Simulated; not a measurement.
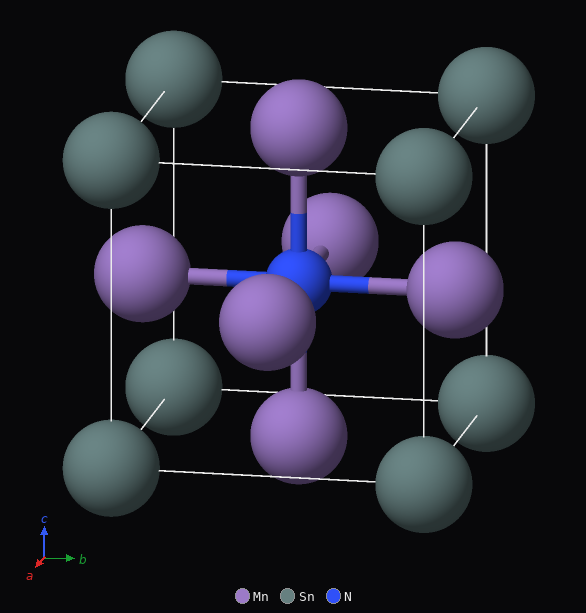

View from a general direction, drawn as a ball-and-stick model. The edges of the conventional unit cell are marked.

The box has a = 3.817 Å, b = 3.817 Å, c = 3.817 Å, α = 90.00°, β = 90.00°, γ = 90.00°.

Bond cut-offs: Mn–N up to 2.40 Å (cut-off distances).

Read off the composition.

Answer. Mn$_{3}$SnN. The cell holds 3 Mn, 1 Sn, 1 N, counting shared atoms by their share.

Which space group does it belong to?

Answer. Pm-3m (No. 221), with Mn on 3c, Sn on 1a and N on 1b.

Give the prototype.

Answer. Cubic antiperovskite.

How far does the bonding extend?

Answer. The bonds build a three-dimensional framework; Sn atoms get no bond from the drawing's distance rule.

The structure comes from a structure as deposited in the Crystallography Open Database. Earlier steps of the study, as a rule a relaxation of our own, may have changed the cell and positions, so they can lie some per cent off the listed ones. It went into a calculation with the program.

Run time: a run of the calculation behind this (5 atoms in its input, 2 SCF iterations) took 1.7 min (wall time) on one thread of Arm Neoverse V1, with a peak memory of 0.5 GiB. The host was shared with other jobs. The program was a development build.
